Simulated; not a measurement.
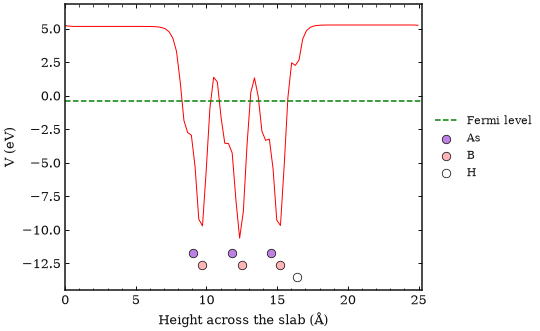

Plane-averaged electrostatic potential energy of an electron across the slab; circles at the bottom mark the heights of the atoms (positions after relaxation). System: a (111) slab cut from BAs (F-43m), of composition B3As3H (not the bulk's), ended by B above and As below, 7 atoms in the cell. Computed with an electronic-structure code: DFT r2SCAN, scalar-relativistic, plane waves, PAW, spin-polarised, 9×9×1 k mesh, 500 eV cutoff, Gaussian smearing of 0.05 eV.

The work function is 5.65 eV at the right face and 5.54 eV at the left. The vacuum levels differ by 0.11 eV, so the slab carries a dipole along its normal. The outermost atoms are 7.4 Å apart, which leaves 17.8 Å of vacuum in a cell 25.2 Å high.

The run may have settled in a state above the lowest, so this need not be the ground state. Some starting moments didn't survive the run.

Cost: the r2SCAN relaxation behind this (7 atoms in its input) took 4.2 min on 2 threads of Arm Neoverse V2, with a peak memory of 1.1 GiB. The host was shared, so the time is rough. The program was a development build.
